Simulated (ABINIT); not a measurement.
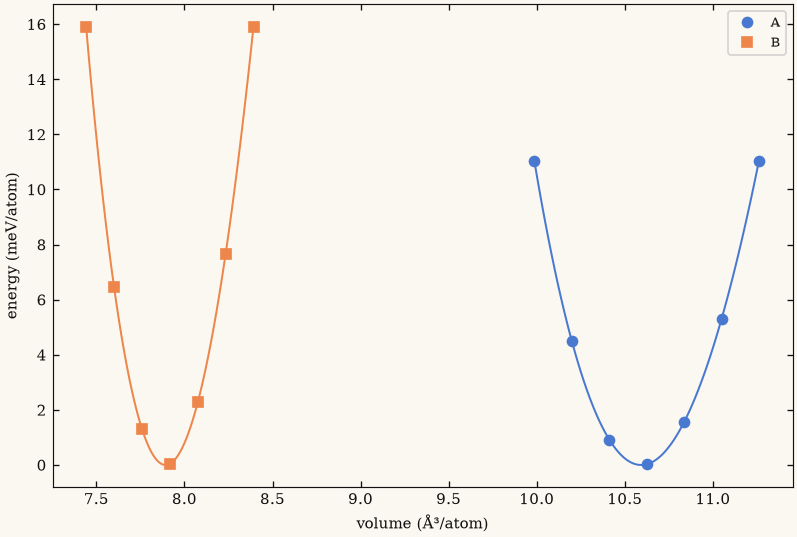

The figure compares two calculations of the energy against volume, each curve from its own zero. The first is for LuH₂, space group Fm-3m (No. 225).

The cell holds 3 atoms.

Calculation (ABINIT 10.8.3): plane-wave DFT, no spin polarisation; energies at scaled volumes of the given cell, shape and fractions fixed, counted from the fit's minimum, third-order Birch-Murnaghan fit. Level: PBE.

```json
{"setting": "k mesh", "value": "9×9×9"}
{"setting": "occupations", "value": "Fermi–Dirac"}
{"setting": "smearing width", "value": "0.05 eV"}
{"setting": "potentials", "value": "JTH PAW PBE v2.0"}
{"setting": "wave cutoff", "value": "680.3 eV"}
{"setting": "program settings", "value": "ecut fine grid 1278.94 eV"}
```

In the second, Lu is replaced by Nb on all its sites, which gives NbH₂ in the same structure. The second calculation uses k mesh 10×10×10.

Which of A and B is the second calculation, and what did the change do?

Answer. B. The equilibrium volume falls from 10.59 to 7.89 Å³/atom (−25 %) and the bulk modulus rises from 92.6 to 179.2 GPa (+94 %).

For both, limits of the calculation: pressures at fixed basis lie under the slope of the energies.

V0 and the bulk modulus come from third-order Birch–Murnaghan fits.

Of two timed runs behind this (PBE equation of state; inputs of 3 atoms), the shorter needed 2 min of wall time and the longer 7.7 min, on one thread of Arm Neoverse V1. Launch command: `abinit run.abi > log 2>&1`. The hosts were shared with other jobs, which can slow a run.
